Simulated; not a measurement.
## Pt: a failed or faulty run and its cure

System: Pt (2 atoms in the cell).
Method of the first run: DFT, r2SCAN, plane waves, PAW.

The structure derives from a Materials Project entry. Text and figures count atoms from 1; the logs count them from 0 in places.

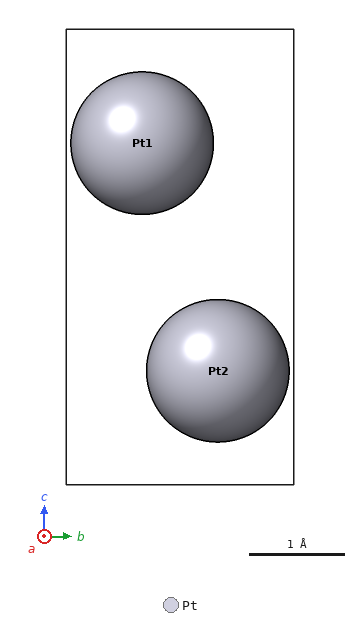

The structure (spheres-only view of the cell of the calculation, along the a axis; atoms are numbered from 1 in the order of the input).

## Input, the first run
```yaml
crystal:
  lattice:
    - [2.7606656158, 0.0, 0.0]
    - [-1.3803328079, 2.3908065546, 0.0]
    - [0.0, 0.0, 4.792134]
  atoms:
    - { symbol: Xx, position: [0.6666666667, 0.3333333333, 0.75] }
    - { symbol: Pt, position: [0.3333333333, 0.6666666667, 0.25] }
basis:
  ecutwfc: 500
kpoints:
  mp_grid: { grid: [21, 21, 10] }
hamiltonian:
  xc: r2scan
scf:
  occupations: { method: gaussian, width: 0.15 }
  max_iter: 80
output:
  forces: true
  eigenvalues: true
  stress: true
```

Launched with:
```bash
dft run input.yaml --threads 1 --pin off --max-ram 1228MiB --backend cpu --events-out ev --progress --plain --runs-dir out
```

Hardware: 1 CPU thread, shared host.

## Output (the first run)
```
Error: YAML parse error: error: line 7 column 17: `Xx` is not an element symbol (H … Og, case-exact)
 --> <input>:7:17
  |
5 |     - [0.0, 0.0, 4.792134]
6 |   atoms:
7 |     - { symbol: Xx, position: [0.6666666667, 0.3333333333, 0.75] }
  |                 ^ `Xx` is not an element symbol (H … Og, case-exact)
8 |     - { symbol: Pt, position: [0.3333333333, 0.6666666667, 0.25] }
9 | basis:
  |
```

Question: What went wrong, and how is the input to be mended?

Answer: A setting was made wrong on purpose: an unknown element (`crystal.atoms[0].symbol`). The program refused the input: “YAML parse error: error: line 7 column 17: `Xx` is not an element symbol (H … Og, case-exact) --> <input>:7:17 | 5 | - [0.0, 0.0, 4.792134] 6 | atoms: 7 | - { symbol: Xx, position: [0.6666666667, 0.3333333333, 0.75] } | ^ `Xx` is not an element symbol (H … Og, case-exact) 8 | - { symbol: Pt, position: [0.3333333333, …”

A run of the same system that converges differs from this input as follows (lines with − go, lines with + come):
```diff
-    - { symbol: Xx, position: [0.6666666667, 0.3333333333, 0.75] }
+    - { symbol: Pt, position: [0.6666666667, 0.3333333333, 0.75] }
-  max_iter: 80
```

## Output, shortened to warnings, some set-up lines, iterations and results (the second run)
```
Basis set: ecut = 500 eV, 773 PW (Γ), exchange–correlation on 96×96×144 points (64 copies of the dense FFT grid, shifted against one another)
Symmetry: 24 space group operations
k-points: 288 of 4410
Initial density: superposition of atomic densities (neutral atoms: chi_scale 0, normalization atom), corrected by the library's trained network
[...]
SCF iter   1: F=—  HF=-25073.444771 eV  |F-HF|=—  |Δ(HF+E_count)|=         —  Δρ=1.55e-2  dr2=5.14e-2  dr2_τ=1.99e-2  ethr=1.77e-3  ⟨swp⟩=5.0  Hψ=25189  notcnv=0
SCF iter   2: F=—  HF=-25073.450885 eV  |F-HF|=—  |Δ(HF+E_count)|=   6.11e-3  Δρ=7.33e-3  dr2=9.00e-3  dr2_τ=1.42e-3  ethr=1.43e-4  ⟨swp⟩=2.3  Hψ=11341  notcnv=0
SCF iter   3: F=—  HF=-25073.451692 eV  |F-HF|=—  |Δ(HF+E_count)|=   8.07e-4  Δρ=1.87e-3  dr2=5.47e-4  dr2_τ=2.50e-5  ethr=2.50e-5  ⟨swp⟩=2.0  Hψ=8894  notcnv=0
SCF iter   4: F=—  HF=-25073.451944 eV  |F-HF|=—  |Δ(HF+E_count)|=   2.52e-4  Δρ=3.61e-4  dr2=2.38e-5  dr2_τ=3.26e-6  ethr=1.52e-6  ⟨swp⟩=2.0  Hψ=9269  notcnv=0
SCF iter   5: F=—  HF=-25073.451974 eV  |F-HF|=—  |Δ(HF+E_count)|=   2.97e-5  Δρ=1.13e-4  dr2=3.33e-6  dr2_τ=1.98e-7  ethr=6.62e-8  ⟨swp⟩=2.6  Hψ=11753  notcnv=0
SCF iter   6: F=-25073.451979 eV  HF=-25073.451979 eV  |F-HF|=1.68e-7  |Δ(HF+E_count)|=   5.30e-6  Δρ=2.27e-5  dr2=7.10e-8  dr2_τ=3.99e-8  ethr=2.78e-10  ⟨swp⟩=3.5  Hψ=29004  …
SCF 1 converged in 6 iterations: F = -25073.451979 eV  dr2 = 7.10e-8
SCF converged after 6 iterations
Free energy (F): -25073.451979 eV
Harris-Foulkes:  -25073.451979 eV  (|F-HF|=1.68e-7)
Internal energy: -25073.413420 eV  (E = F + TS)
E sigma→0 (E₀):  -25073.432700 eV
Entropy (-TS):   -0.038559 eV (-19.280 meV/atom)
Fermi energy:    21.665512 eV
--- Per-component energies (eV) ---
  E_band       = -337.354148
  E_kinetic    = 1273.939445
  E_local      = -3063.761652  (includes V_loc(G=0)·N_el)
  E_nonlocal   = 404.327656
  E_hartree    = 1137.078794
  E_xc         = -499.451493
  E_vxc        = -673.904839  (∫ρ·V_xc dr)
  E_paw        = -18959.692688  (= ΣΔE_a)
  E_vpaw       = -595.195499  (= ΣTr[D̂ρ^β])
  E_aug_tail   = 0.000286  (compensation charges beyond the density's cutoff)
  E_vtau       = 43.076646  (kinetic-family band-sum trace: ∫τ·v_τ [+ j·A + Jᵃ·Aᵃ] dr)
  E_ewald      = -5365.390779
  E_core_change = -0.462989  (= ΣΔE_core)
  E_smearing   = -0.038559  (= −TS)
  E_closure    = 0.000000  (closes the sum)
  Σ components = -25073.451979   (vs F -25073.451979, Δ=0.00e0)
--- Forces (eV/Å), atoms counted from 1 ---
  atom   1  Pt    -0.00000000     0.00000000    -0.00000000
  atom   2  Pt    -0.00000000    -0.00000000     0.00000000
  max |Σ_I F_I| component: 2.78e-17 eV/Å
--- Stress (GPa, compression-positive) ---
       -6.856247      -0.000000      -0.000000
       -0.000000      -6.856247      -0.000000
       -0.000000      -0.000000      -5.499432
  P = ⅓ Tr σ = -6.4040 GPa (-64.040 kbar)
```

## The two runs side by side

| quantity | the first run | the second run |
| --- | --- | --- |
| outcome | refused | converged |
| free energy per atom (eV) | – | −12536.7260 |
| gap on the mesh (eV) | – | 0.00 |
| pressure (GPa) | – | −6.40 |
| volume per atom (Å³) | – | 15.81 |
| largest force (eV/Å) | – | 0.000 |
| SCF iterations | – | 6 |
| irreducible k-points | – | 288 |
| plane waves at Γ | – | 773 |

Notes on the second run: Spin–orbit coupling is left out, which matters for Pt. The cell is under a tension of 6.4 GPa at this level, so it is not at its volume of zero pressure.
